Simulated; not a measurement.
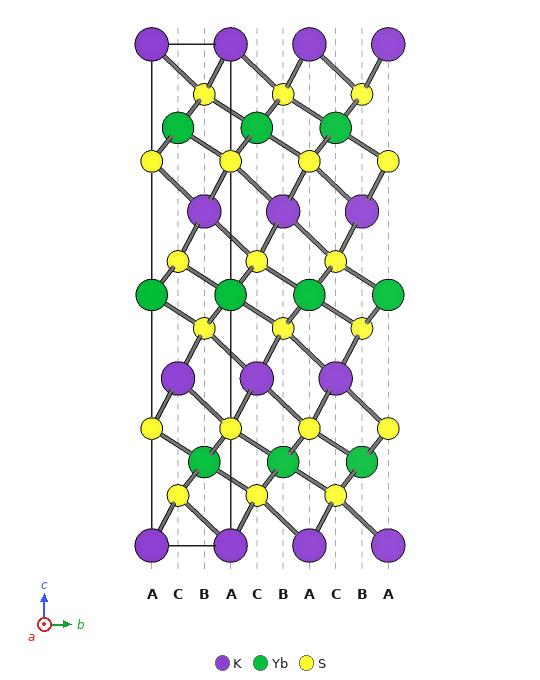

The picture looks along a close-packed row of the hexagonal mesh; c points upwards. The dashed lines mark the three columns A (0, 0), B (1/3, 2/3) and C (2/3, 1/3). The sequence starts with the first layer at or above the cell's origin.

The compound is KYbS₂, taken as a calculation's input that goes back to an entry of the Crystallography Open Database (an earlier step may have relaxed or displaced it).

### Read off the stacking sequence over one period.

K(A) – S(C) – Yb(B) – S(A) – K(C) – S(B) – Yb(A) – S(C) – K(B) – S(A) – Yb(C) – S(B) (twelve layers in 21.81 Å).

### How are the S layers alone stacked?

S layers alone: CABCAB, the cubic type.

### Which positions between or in the S layers do the other atoms fill?

Yb: three octahedral sites; K: three octahedral sites (per hexagonal cell).

### What short polytype symbol fits?

Polytype symbol O3, Delmas's symbol (site of K and number of slabs in the repeat).

Heights of the layers:

```tsv
layer	atoms (column)	height (Å)	to next (Å)
1	K(A)	0.00	2.18
2	S(C)	2.18	1.46
3	Yb(B)	3.63	1.46
4	S(A)	5.09	2.18
5	K(C)	7.27	2.18
6	S(B)	9.45	1.46
7	Yb(A)	10.90	1.46
8	S(C)	12.36	2.18
9	K(B)	14.54	2.18
10	S(A)	16.72	1.46
11	Yb(C)	18.17	1.46
12	S(B)	19.63	2.18
```

The run behind this (4 atoms in its input) needed 3.6 min (wall time) on one thread (processor not recorded). The program was a development build.
